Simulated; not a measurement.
ScAl: several calculations on one system

## 1. Relaxation

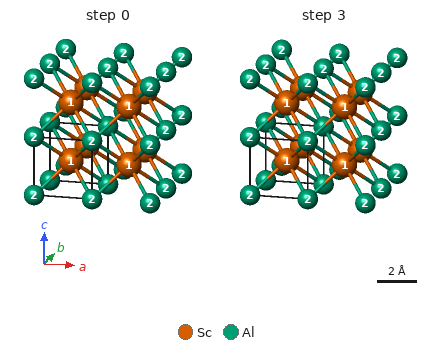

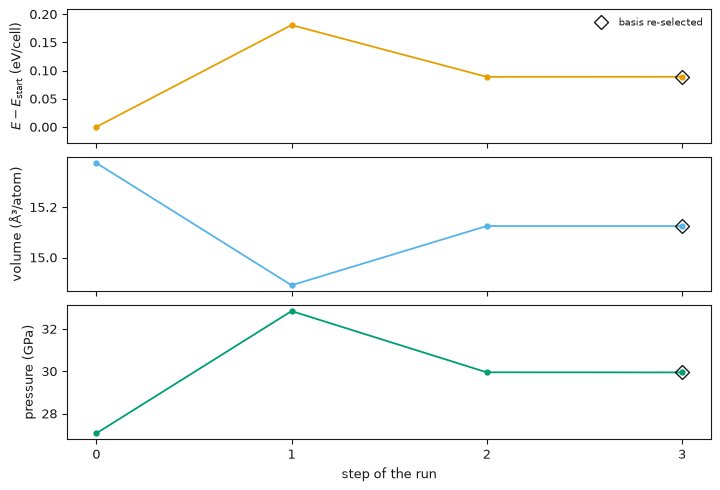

First and last geometry of a relaxation of a crystal of ScAl (set up in Pm-3m), with the history of the run. Style: ball-and-stick. Shown: the cell of the calculation, repeated 2 × 2 × 2 with one cell outlined, slightly off an axis.

Case: relaxed at 30 GPa.

Level of theory: DFT PBE, scalar-relativistic, plane waves, PAW. Set-up: plane-wave cutoff 420 eV; k-point mesh 14 × 14 × 14; occupations gaussian; smearing width 0.1 eV; target pressure 30 GPa; no spin polarisation; cell and atoms relaxed; force threshold 0.008 eV/Å; at most 50 steps.

**Read the history and describe the run.**

It converged. Over 2 accepted moves (3 points after the start) the energy rises by 89.0 meV per cell of the calculation. With the target pressure of 30 GPa, the enthalpy E + pV changes by −4.7 meV per cell of the calculation. All forces vanish by symmetry, so only the cell relaxes. The pressure goes from 27.07 to 29.95 GPa. At 1 point the geometry stayed and the basis and grid were re-selected for the new cell (energy shift of 0.2 meV per cell of the calculation at most each time). No atom moves by more than 0.005 Å relative to the cell. The drawn cell changes as follows: a = b = c 3.133 → 3.116 Å (−0.5 %); the volume changes by −1.6 %. Among the contacts that change: Sc1–Sc1 3.133 → 3.116 Å, Sc1–Al2 2.713 → 2.698 Å. The space group stays Pm-3m (No. 221).

```csv
step,"E − E(0), meV/atom","pressure, GPa","volume, Å³/atom",note
0,0.00,27.07,15.375,
1,90.39,32.84,14.890,
2,44.43,29.95,15.125,
3,44.52,29.95,15.125,"same geometry, new basis"
```

## 2. Relaxation

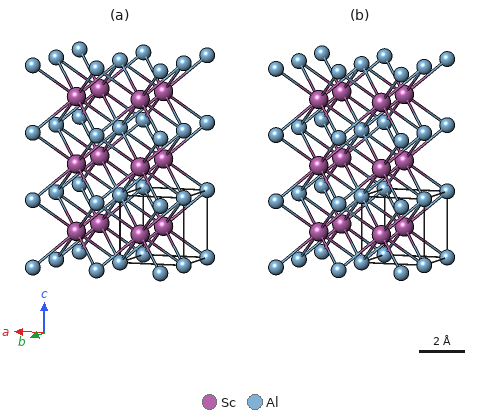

The structure of crystalline ScAl (set up in Pm-3m) before (left) and after (right) a relaxation, at one scale.

Style: ball-and-stick. Shown: the cell of the calculation, repeated 2 × 2 × 3 with one cell outlined, from a free direction.

Case: relaxed at 60 GPa.

The calculation used DFT PBE, scalar-relativistic, plane waves, PAW. (plane-wave cutoff 420 eV; k-point mesh 14 × 14 × 14; occupations gaussian; smearing width 0.1 eV; target pressure 60 GPa; no spin polarisation; cell and atoms relaxed; force threshold 0.008 eV/Å; at most 50 steps)

Question: Describe what moved and what it gained.

Answer: After 3 accepted moves (4 points after the start) the energy has risen by 249 meV per atom. With the target pressure of 60 GPa, the enthalpy E + pV changes by −33.6 meV per atom. All forces vanish by symmetry, so only the cell relaxes. Pressure: 46.23 GPa at the start and 59.98 GPa at the end. At 1 point the geometry stayed and the basis and grid were re-selected for the new cell (energy shift of 0.3 meV per atom at most each time). The atoms keep their places relative to the cell (all moves are under 0.005 Å). The drawn cell changes as follows: a = b = c 3.034 → 2.978 Å (−1.8 %); the volume changes by −5.4 %. Near-neighbour distances that change, for instance: Sc–Sc 3.034 → 2.978 Å, Al–Sc 2.627 → 2.579 Å. The space group stays Pm-3m (No. 221). The run took roughly 15 core-seconds on a shared host.

## 3. A change

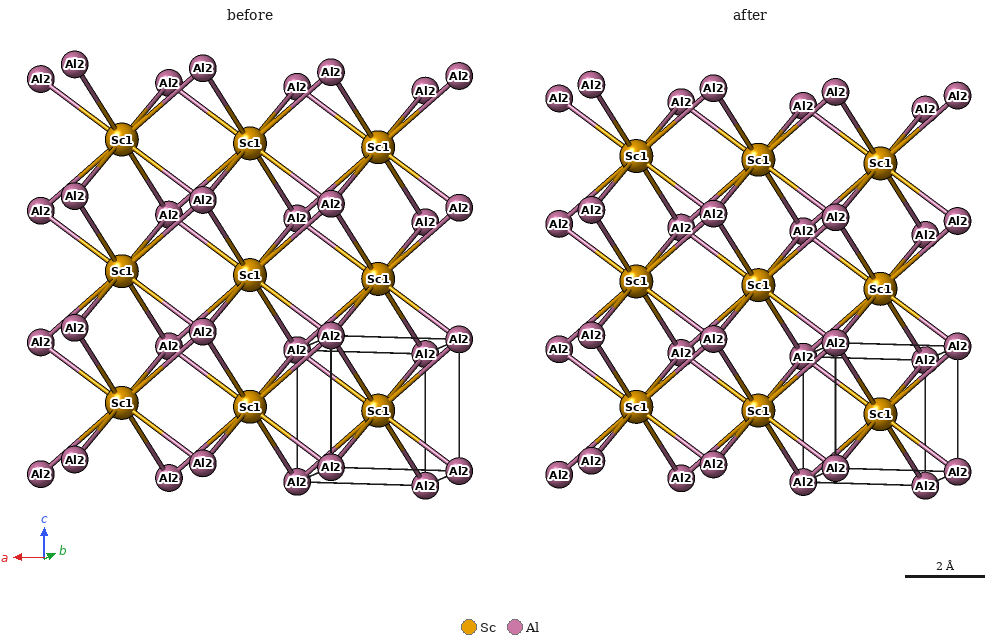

Left: solid ScAl (set up in Pm-3m). Right: the same structure after one change, at the same scale. A ball-and-stick model of the cell of the calculation, repeated 3 × 1 × 3 with one cell outlined, seen from a free direction.

Computed with DFT PBE, scalar-relativistic, plane waves, PAW. Settings: plane-wave cutoff 420 eV; occupations gaussian; smearing width 0.1 eV; no spin polarisation. The k-mesh is chosen for each cell (12×12×12, 14×14×14).

The crystal is put under a hydrostatic pressure of 15 GPa. Cell and atoms are relaxed at that pressure.

> How do the computed properties respond?

Cell: a = b = c 3.379 → 3.218 Å (−4.8 %). Volume −13.7 %. The atoms keep their places relative to the cell (all moves are under 0.005 Å). Among the bonded contacts that change: Al–Sc 2.926 → 2.787 Å. The space group stays Pm-3m (No. 221). The energy rises by 109 meV per atom. (The two runs use different k-meshes.) Pressure: 0.0 GPa before, 15.0 GPa after.
